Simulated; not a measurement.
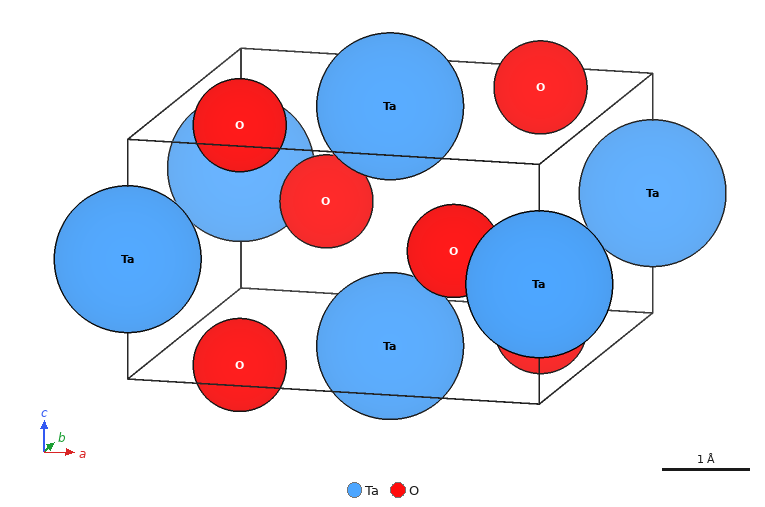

View slightly off an axis, drawn as a spheres-only model. Atoms at the boundary of the simulation cell (the box) are drawn once for each face, edge or corner they touch.

```yaml
crystal:
  lattice:
    - [4.95094, 0.00000, 0.00000]
    - [0.00000, 4.95094, 0.00000]
    - [0.00000, 0.00000, 2.85082]
  atoms:
    - { symbol: Ta, position: [0.00000, 0.00000, 0.50000] }
    - { symbol: Ta, position: [0.50000, 0.50000, 0.00000] }
    - { symbol: O, position: [0.71344, 0.28656, 0.50000] }
    - { symbol: O, position: [0.28656, 0.71344, 0.50000] }
    - { symbol: O, position: [0.21344, 0.21344, 0.00000] }
    - { symbol: O, position: [0.78656, 0.78656, 0.00000] }
```

The numbers come from an electronic-structure code, DFT PBEsol, scalar-relativistic, plane waves, PAW, using a kinetic-energy cutoff of 420 eV, k-point mesh 8×8×12, Gaussian smearing of 0.1 eV, no spin polarisation.

### List the Bader charges.

Ta +2.47 e; O -1.24 e.

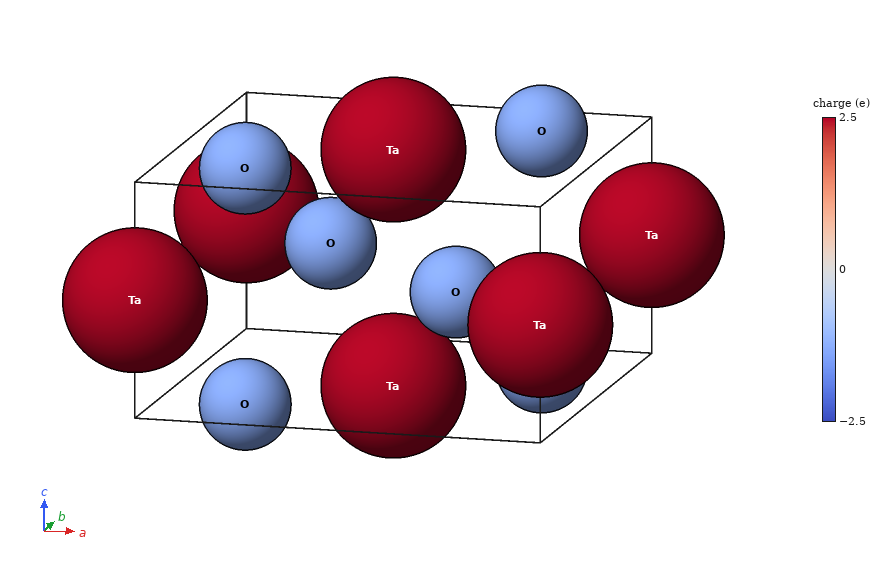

The atoms coloured by those charges.

Provenance: a structure listed in the Materials Project. Earlier steps of the study may have refined or changed the cell and positions. It went into a calculation with the program.

A run of the PBEsol single point behind this (6 atoms in its input) took 2.1 min of wall time on one thread of Intel Xeon Platinum 8488C (Sapphire Rapids), with a peak memory of 0.69 GiB. Launch command: `dft run input.yaml --threads 1 --pin off --max-ram 2560MiB --backend cpu --events-out ev --progress --plain --runs-dir out`. The host was shared, and the program was a development build.
